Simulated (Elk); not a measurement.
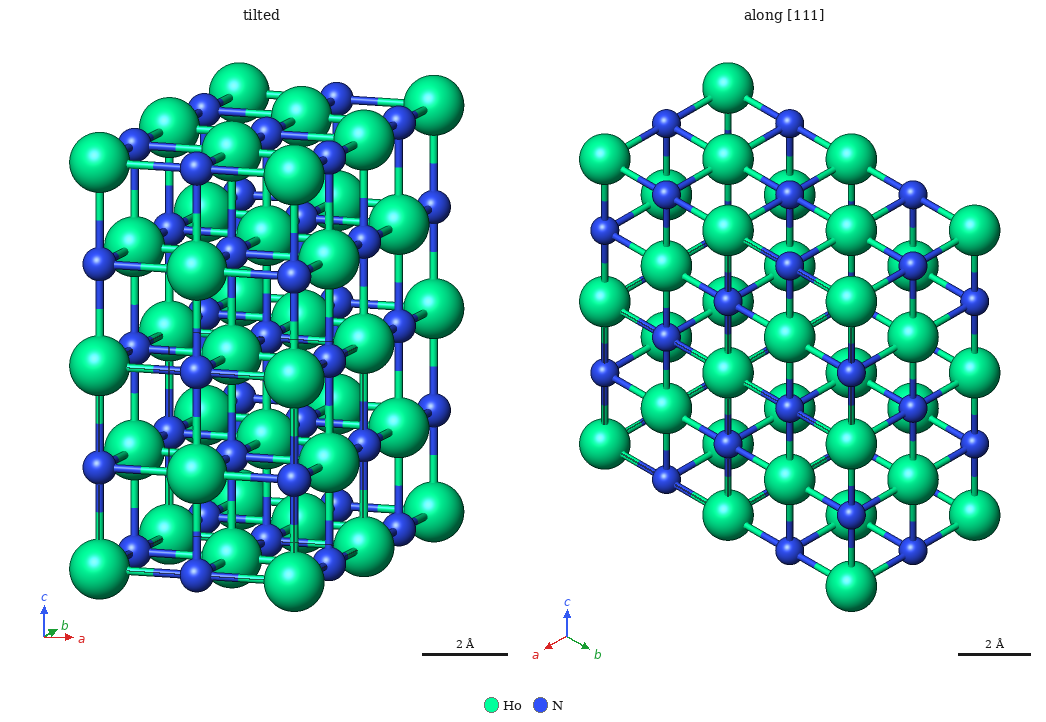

Shown here is a ball-and-stick view of the crystal, taken slightly off an axis and along [111]. The solid frame is a single conventional unit cell within a 1×2×2 block. Cell: a = 4.870 Å, b = 4.870 Å, c = 4.870 Å, α = 90.00°, β = 90.00°, γ = 90.00°.

Explain the picture.

The structure is one of HoN. The structure has Fm-3m (No. 225) symmetry and a face-centred cubic lattice. This arrangement goes by the name rock salt (NaCl type). Cell content 4 Ho, 4 N; Z = 4. Each Ho atom is coordinated by six N in an octahedral arrangement at about 2.4 Å. About every N there are six Ho in an octahedral arrangement at about 2.4 Å. The bonds build a three-dimensional framework.

Origin of the cell: a structure as deposited in the Crystallography Open Database. Earlier steps of the study may have refined or changed the cell and positions. Elk was used for an electronic-structure calculation on it.

Timing: the Elk run behind this (2 atoms in its input) took 2.4 min of wall time on one thread (processor not recorded).
